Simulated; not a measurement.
Consider TaN.

Input

```
crystal:
  lattice:
    - [-0.1502496243, -2.3204982489, -2.5099302608]
    - [0.0442924196, 2.0166300147, -2.2060620266]
    - [4.0739476801, 0.1945420439, 0.1059572046]
  atoms:
    - { symbol: Ta, position: [0.5014487423, 0.4983765513, 0.0037173321] }
    - { symbol: Ta, position: [0.0012527528, -0.0027398965, 0.4988175807] }
    - { symbol: "N", position: [0.5026479246, 0.5004084937, 0.4994235692] }
    - { symbol: "N", position: [-0.0053494197, 0.0039548516, -0.001958482] }
basis:
  ecutwfc: 420
kpoints:
  mp_grid: { grid: [12, 12, 8] }
hamiltonian:
  xc: pbesol
scf:
  occupations: { method: gaussian, width: 0.15 }
output:
  forces: true
  stress: true
  eigenvalues: true
  write_density: true
  write_potential: true
  elf: true
  volumetric_format: npy
```

Run with:

```sh
dft run input.yaml --threads 1 --pin off --max-ram 2560MiB --backend cpu --events-out ev --progress --plain --runs-dir out
```

Below, planes, directions and counts refer to the conventional cell (a = 2.99 Å, b = 3.42 Å, c = 4.08 Å, α = 95.46°, β = 91.59°, γ = 94.77°).

Space group P1; not relaxed (largest force 0.6 eV/Å); computed pressure about 19 GPa in this cell.

Level of theory: DFT PBEsol, scalar-relativistic, plane waves, PAW.

> What will maps of the valence pseudo-density and electron localisation function show?

Ta–N (2.02 Å): ρ is about 0.84 e/Å³ halfway; the ELF peaks at about 0.85 in the valence shell of N, 0.6 Å from its nucleus, and drops to about 0.20 between the two atoms (no shared electron pair shows on this line).
Ta–Ta (2.85 Å): ρ is about 0.32 e/Å³ halfway; the ELF is about 0.25 at the midpoint (no shared electron pair shows on this line).
Ta–N (2.15 Å): ρ is about 0.61 e/Å³ halfway; the ELF peaks at about 0.80 in the valence shell of N, 0.6 Å from its nucleus, and is about 0.20 at the midpoint; no localised pair shows between them.
Ta–N (2.20 Å): ρ is about 0.54 e/Å³ halfway; the ELF peaks at about 0.80 in the valence shell of N, 0.7 Å from its nucleus, and is about 0.15 at the midpoint (no shared electron pair shows on this line).

> Does the calculation give a band gap?

It has no gap at the Fermi level in this calculation; for some compounds with open d or f shells that is a failure of the functional, or of the magnetic order tried, and not a property.

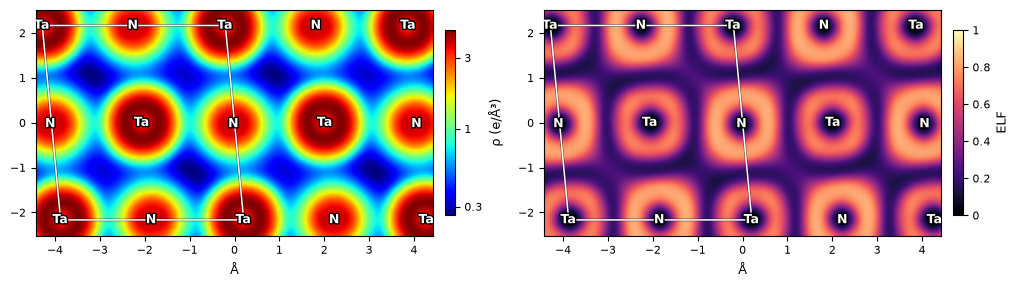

Computed valence pseudo-density and electron localisation function on the (11̄0) plane of the conventional cell, in this order. 

The density is the valence pseudo-density of a PAW calculation; it isn't the true density close to the nuclei.

The PBEsol single point behind this (4 atoms in its input) took 68 s on one thread of Intel Xeon Platinum 8259CL (Skylake/Cascade Lake), with a peak memory of 0.78 GiB. The host was shared with other jobs. The program was a development build.
